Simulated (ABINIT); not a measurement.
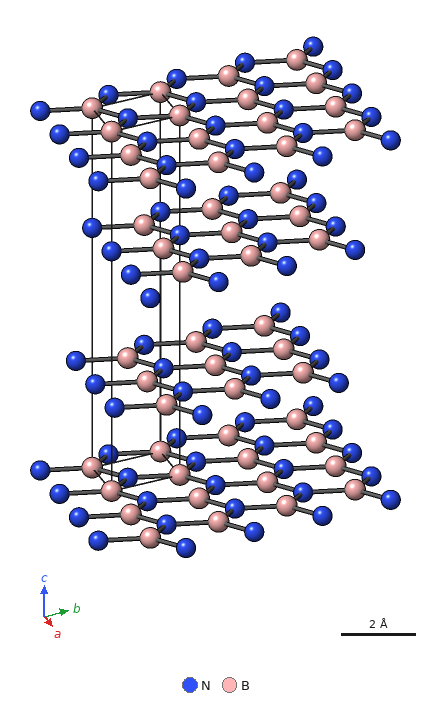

Fig. 1: The structure as given in the input (ball-and-stick view of the cell 3 times as large as that of the calculation, set on its symmetry axes, repeated 3 × 3 × 1, seen slightly off an axis; bonded neighbours outside the cell are drawn too). Near neighbours in the crystal (not all of them lie inside the picture): N has 3 B at 1.44 Å; B has 3 N at 1.44 Å.

**Electronic-structure run of BN (part 1 of 2)**

BN (2 atoms in the cell), computed with Kohn-Sham DFT of a periodic cell, PBEsol, JTH PAW PBE v2.0, no spin polarisation (ABINIT 10.8.3).

The structure derives from a Materials Project entry.

Log
```
.Version 10.8.3 of ABINIT
 DATASET    1 : space group R3 m (#160); Bravais hR (rhombohedral)
================================================================================
 Values of the parameters that define the memory need for DATASET  1.
     intxc =       0    ionmov =       0      iscf =      17    lmnmax =       8
     lnmax =       4     mgfft =      32  mpssoang =       2    mqgrid =    3001
     natom =       2  nloc_mem =       2    nspden =       1   nspinor =       1
    nsppol =       1      nsym =       6    n1xccc =       1    ntypat =       2
    occopt =       3   xclevel =       2
       mpw =         800          nfft =       32768          nkpt =         189
 PAW method is used; the additional fine FFT grid is defined by:
   mgfftf=        45    nfftf =     91125
================================================================================
================================================================================

 DATASET    2 : space group R3 m (#160); Bravais hR (rhombohedral)
================================================================================
 Values of the parameters that define the memory need for DATASET  2.
     intxc =       0    ionmov =       0      iscf =      -2    lmnmax =       8
     lnmax =       4     mgfft =      32  mpssoang =       2    mqgrid =    3001
     natom =       2  nloc_mem =       2    nspden =       1   nspinor =       1
    nsppol =       1      nsym =       6    n1xccc =       1    ntypat =       2
    occopt =       3   xclevel =       2
       mpw =         791          nfft =       32768          nkpt =          21
 PAW method is used; the additional fine FFT grid is defined by:
   mgfftf=        45    nfftf =     91125
================================================================================
================================================================================

--------------------------------------------------------------------------------
------------- Echo of variables that govern the present computation ------------
--------------------------------------------------------------------------------
 -outvars: echo values of preprocessed input variables --------
            acell      6.9339716327E+00  6.9339716327E+00  6.9339716327E+00 Bohr
              amu      1.40067400E+01  1.08110000E+01
             ecut      2.60000000E+01 Hartree
           enunit           1
           getden1          0
           getden2          1
             iscf1         17
             iscf2         -2
              ixc     -116133
           jdtset        1    2
           kptopt1          1
           kptopt2         -2
         kptrlatt       12    0    0      0   12    0      0    0   12
          kptrlen1     5.67426605E+01
          kptrlen2     3.00000000E+01
            natom           2
            nband1          8
            nband2         14
           nbdbuf1          0
           nbdbuf2          4
           ndtset           2
           ndivsm1          0
           ndivsm2          8
            ngfft          32      32      32
          ngfftdg          45      45      45
             nkpt1        189
             nkpt2         21
            nstep         100
             nsym           6
           ntypat           2
           occopt           3
        pawecutdg      4.80000000E+01 Hartree
          pawovlp      3.0000000000E+01
         pawxcdev           0
        prtebands           0
           prteig1          0
           prteig2          1
           prtvol1          0
           prtvol2         -3
            prtwf           0
            rprim      3.4097017490E-01  1.9685922230E-01  9.1923108440E-01
                      -3.4097017490E-01  1.9685922230E-01  9.1923108440E-01
                       0.0000000000E+00 -3.9371844450E-01  9.1923108440E-01
           shiftk1     0.00000000E+00  0.00000000E+00  0.00000000E+00
           shiftk2     5.00000000E-01  5.00000000E-01  5.00000000E-01
          spgroup         160
           tolvrs1     1.00000000E-09
           tolvrs2     0.00000000E+00
           tolwfr1     0.00000000E+00
           tolwfr2     1.00000000E-11
           tsmear      1.83746611E-03 Hartree
            typat      1  2
           useylm           1
           xangst      4.8395821273E-17  2.4482977075E-10  6.7516520402E+00
                       6.2736431123E-20  1.2064658497E-13  3.3270624956E-03
            xcart      9.1454847845E-17  4.6266121419E-10  1.2758773253E+01
                       1.1855467294E-19  2.2798900361E-13  6.2872369204E-03
             xred      6.6723820000E-01  6.6723820000E-01  6.6723820000E-01
                       3.2880000000E-04  3.2880000000E-04  3.2880000000E-04
            znucl        7.00000    5.00000

================================================================================

 chkinp: Checking input parameters for consistency, jdtset=   1.

 chkinp: Checking input parameters for consistency, jdtset=   2.

================================================================================
== DATASET  1 ==================================================================

--- !DatasetInfo
iteration_state: {dtset: 1, }
dimensions: {natom: 2, nkpt: 189, mband: 8, nsppol: 1, nspinor: 1, nspden: 1, mpw: 800, }
cutoff_energies: {ecut:  26.0, pawecutdg:  48.0, }
electrons: {nelect:   8.00000000E+00, charge:   0.00000000E+00, occopt:   3.00000000E+00, tsmear:   1.83746611E-03, }
meta: {optdriver: 0, ionmov: 0, optcell: 0, iscf: 17, paral_kgb: 0, }
...

 Real(R)+Recip(G) space primitive vectors, cartesian coordinates (Bohr,Bohr^-1):
 R(1)=  2.3642775  1.3650163  6.3739223  G(1)=  0.2114811  0.1220987  0.0522964
 R(2)= -2.3642775  1.3650163  6.3739223  G(2)= -0.2114811  0.1220987  0.0522964
 R(3)=  0.0000000 -2.7300325  6.3739223  G(3)=  0.0000000 -0.2441973  0.0522964
 Unit cell volume ucvol=  1.2342249E+02 bohr^3
 Angles (23,13,12)=  3.98719868E+01  3.98719868E+01  3.98719868E+01 degrees

 Coarse grid specifications (used for wave-functions):

 getcut: wavevector=  0.0000  0.0000  0.0000  ngfft=  32  32  32
         ecut(hartree)=     26.000   => boxcut(ratio)=   2.01160

 Fine grid specifications (used for densities):

 getcut: wavevector=  0.0000  0.0000  0.0000  ngfft=  45  45  45
         ecut(hartree)=     48.000   => boxcut(ratio)=   2.03472

--- Pseudopotential description ------------------------------------------------
- pspini: atom type   1  psp file is ./N.GGA_PBE-JTH.xml
 Pseudopotential format is: paw10
 basis_size (lnmax)=  4 (lmn_size=  8), orbitals=   0   0   1   1
 Spheres core radius: rc_sph= 1.20497474
 Shapefunction is SIN type: shapef(r)=[sin(pi*r/rshp)/(pi*r/rshp)]**2
 Radius for shape functions =  1.00243812
 Compensation charge density is not taken into account in XC energy/potential

- pspini: atom type   2  psp file is ./B.GGA_PBE-JTH.xml
 Pseudopotential format is: paw10
 basis_size (lnmax)=  4 (lmn_size=  8), orbitals=   0   0   1   1
 Spheres core radius: rc_sph= 1.70616958
 Shapefunction is SIN type: shapef(r)=[sin(pi*r/rshp)/(pi*r/rshp)]**2
 Radius for shape functions =  1.40269776
 Compensation charge density is not taken into account in XC energy/potential

   5.83076110E+01                                ecore*ucvol(ha*bohr**3)
--------------------------------------------------------------------------------

================================================================================

--- !BeginCycle
iteration_state: {dtset: 1, }
solver: {iscf: 17, nstep: 100, nline: 4, wfoptalg: 10, }
tolerances: {tolvrs: 1.00E-09, }
...

     iter   Etot(hartree)      deltaE(h)  residm     nres2
 ETOT  1  -12.980838526266    -1.298E+01 9.809E-02 4.962E+01
 ETOT  2  -12.948831610146     3.201E-02 3.809E-02 9.956E+00
 ETOT  3  -12.942518046058     6.314E-03 1.700E-03 9.158E-01
 ETOT  4  -12.941364236960     1.154E-03 7.160E-03 3.208E-02
 ETOT  5  -12.941435988065    -7.175E-05 3.356E-03 1.309E-02
 ETOT  6  -12.941451690393    -1.570E-05 1.553E-03 3.808E-04
 ETOT  7  -12.941452837341    -1.147E-06 3.281E-04 3.080E-05
 ETOT  8  -12.941452951041    -1.137E-07 6.977E-04 1.323E-06
 ETOT  9  -12.941452952015    -9.736E-10 1.146E-04 2.656E-08
 ETOT 10  -12.941452952070    -5.483E-11 2.366E-04 1.556E-09
 ETOT 11  -12.941452952074    -4.011E-12 3.546E-05 1.857E-11

 At SCF step   11       nres2   =  1.86E-11 < tolvrs=  1.00E-09 =>converged.

 Cartesian components of stress tensor (hartree/bohr^3)
  sigma(1 1)= -4.78086768E-05  sigma(3 2)= -1.37066181E-13
  sigma(2 2)= -4.78086769E-05  sigma(3 1)=  0.00000000E+00
  sigma(3 3)= -1.83464800E-05  sigma(2 1)=  0.00000000E+00

--- !ResultsGS
iteration_state: {dtset: 1, }
comment   : Summary of ground state results
lattice_vectors:
- [  2.3642775,   1.3650163,   6.3739223, ]
- [ -2.3642775,   1.3650163,   6.3739223, ]
- [  0.0000000,  -2.7300325,   6.3739223, ]
lattice_lengths: [   6.93397,    6.93397,    6.93397, ]
lattice_angles: [ 39.872,  39.872,  39.872, ] # degrees, (23, 13, 12)
lattice_volume:   1.2342249E+02
convergence: {deltae: -4.011E-12, res2:  1.857E-11, residm:  3.546E-05, diffor: null, }
etotal    :  -1.29414530E+01
entropy   :   0.00000000E+00
fermie    :   1.55077350E-01
cartesian_stress_tensor: # hartree/bohr^3
- [ -4.78086768E-05,   0.00000000E+00,   0.00000000E+00, ]
- [  0.00000000E+00,  -4.78086769E-05,  -1.37066181E-13, ]
- [  0.00000000E+00,  -1.37066181E-13,  -1.83464800E-05, ]
pressure_GPa:   1.1176E+00
xred      :
- [  6.6724E-01,   6.6724E-01,   6.6724E-01,  N]
- [  3.2880E-04,   3.2880E-04,   3.2880E-04,  B]
cartesian_forces: # hartree/bohr
- [  5.12990819E-21,  -2.12303760E-20,  -8.30331261E-05, ]
- [ -5.12990819E-21,   2.12303760E-20,   8.30331261E-05, ]
force_length_stats: {min:   8.30331261E-05, max:   8.30331261E-05, mean:   8.30331261E-05, }
...

 Integrated electronic density in atomic spheres:
 ------------------------------------------------
 Atom  Sphere_radius  Integrated_density
    1        1.20497          2.72285025
    2        1.70617          2.23022094

================================================================================

 ----iterations are completed or convergence reached----

 Mean square residual over all n,k,spin=   52.908E-09; max=  35.459E-06
 reduced coordinates (array xred) for    2 atoms
       0.667238200000      0.667238200000      0.667238200000
       0.000328800000      0.000328800000      0.000328800000
 rms dE/dt=  5.6745E-04; max dE/dt=  7.3393E-04; dE/dt below (all hartree)
    1       0.000733933029      0.000733933029      0.000733933029
    2      -0.000324560353     -0.000324560353     -0.000324560353

 cartesian coordinates (angstrom) at end:
    1      0.00000000000000     0.00000000024483     6.75165204020891
    2      0.00000000000000     0.00000000000012     0.00332706249555

 cartesian forces (hartree/bohr) at end:
    1      0.00000000000000    -0.00000000000000    -0.00008303312606
    2     -0.00000000000000     0.00000000000000     0.00008303312606
 frms,max,avg= 4.7939198E-05 8.3033126E-05   0.000E+00  0.000E+00 -3.211E-05 h/b

 cartesian forces (eV/Angstrom) at end:
    1      0.00000000000000    -0.00000000000000    -0.00426973501378
    2     -0.00000000000000     0.00000000000000     0.00426973501378
 frms,max,avg= 2.4651327E-03 4.2697350E-03   0.000E+00  0.000E+00 -1.651E-03 e/A
 length scales=  6.933971632731  6.933971632731  6.933971632731 bohr
              =  3.669299766600  3.669299766600  3.669299766600 angstroms
 Fermi (or HOMO) energy (eV) =   4.21987   Average Vxc (eV)= -10.19945
 Eigenvalues (   eV  ) for nkpt= 189  k points:
 kpt#   1, nband=  8, wtk=  0.00058, kpt=  0.0000  0.0000  0.0000 (reduced coord)
 -14.87447   -1.34281    1.61629    1.61629    7.84910   14.50676   14.50676   15.97546
 prteigrs : prtvol=0 or 1, do not print more k-points.

--- !EnergyTerms
iteration_state     : {dtset: 1, }
comment             : Components of total free energy in Hartree
kinetic             :  7.85168557858301E+00
hartree             :  4.20548000876679E+00
xc                  : -3.83072813385753E+00
Ewald energy        : -9.01038243132995E+00
psp_core            :  4.72422916021442E-01
local_psp           : -1.40397936465735E+01
PAW spherical_terms :  1.40986282924220E+00
internal            : -1.29414528791475E+01
'-kT*entropy'       : -2.50416079701739E-15
total_energy        : -1.29414528791475E+01
total_energy_eV     : -3.52154872878646E+02
...

--- !EnergyTermsDC
iteration_state     : {dtset: 1, }
comment             : '"Double-counting" decomposition of free energy'
band_energy         : -1.24322065197256E+00
Ewald energy        : -9.01038243132995E+00
psp_core            :  4.72422916021442E-01
xc_dc               : -3.41096576359192E+00
PAW spherical_terms :  2.50692978799240E-01
internal            : -1.29414529520738E+01
'-kT*entropy'       : -2.50416079701739E-15
total_energy_dc     : -1.29414529520738E+01
total_energy_dc_eV  : -3.52154874863070E+02
...

--- !EnergyTermsWithPAWCore
iteration_state     : {dtset: 1, }
comment             : 'Components of total free energy, including PAW core contributions'
Total energy        : -7.93845066971434E+01
Total energy DC     : -7.93845067700696E+01
Total energy (eV)   : -2.16016247368263E+03
Total energy DC (eV): -2.16016247566706E+03
...

 Cartesian components of stress tensor (hartree/bohr^3)
  sigma(1 1)= -4.78086768E-05  sigma(3 2)= -1.37066181E-13
  sigma(2 2)= -4.78086769E-05  sigma(3 1)=  0.00000000E+00
  sigma(3 3)= -1.83464800E-05  sigma(2 1)=  0.00000000E+00

-Cartesian components of stress tensor (GPa)         [Pressure=  1.1176E+00 GPa]
- sigma(1 1)= -1.40657983E+00  sigma(3 2)= -4.03262626E-09
- sigma(2 2)= -1.40657984E+00  sigma(3 1)=  0.00000000E+00
- sigma(3 3)= -5.39772078E-01  sigma(2 1)=  0.00000000E+00

================================================================================
== DATASET  2 ==================================================================

--- !DatasetInfo
iteration_state: {dtset: 2, }
dimensions: {natom: 2, nkpt: 21, mband: 14, nsppol: 1, nspinor: 1, nspden: 1, mpw: 791, }
cutoff_energies: {ecut:  26.0, pawecutdg:  48.0, }
electrons: {nelect:   8.00000000E+00, charge:   0.00000000E+00, occopt:   3.00000000E+00, tsmear:   1.83746611E-03, }
meta: {optdriver: 0, ionmov: 0, optcell: 0, iscf: -2, paral_kgb: 0, }
...

 mkfilename : getden/=0, take file _DEN from output of DATASET   1.

 Real(R)+Recip(G) space primitive vectors, cartesian coordinates (Bohr,Bohr^-1):
 R(1)=  2.3642775  1.3650163  6.3739223  G(1)=  0.2114811  0.1220987  0.0522964
 R(2)= -2.3642775  1.3650163  6.3739223  G(2)= -0.2114811  0.1220987  0.0522964
 R(3)=  0.0000000 -2.7300325  6.3739223  G(3)=  0.0000000 -0.2441973  0.0522964
 Unit cell volume ucvol=  1.2342249E+02 bohr^3
 Angles (23,13,12)=  3.98719868E+01  3.98719868E+01  3.98719868E+01 degrees

 Coarse grid specifications (used for wave-functions):

 getcut: wavevector=  0.0000  0.0000  0.0000  ngfft=  32  32  32
         ecut(hartree)=     26.000   => boxcut(ratio)=   2.01160

 Fine grid specifications (used for densities):

 getcut: wavevector=  0.0000  0.0000  0.0000  ngfft=  45  45  45
         ecut(hartree)=     48.000   => boxcut(ratio)=   2.03472
--------------------------------------------------------------------------------
```

Run time: the PBEsol band structure behind this (2 atoms in its input) needed 61 s on one thread of AMD EPYC 7R43 (Zen 3). Launch command: `abinit run.abi > log 2>&1`. The host was shared, so the time is rough.
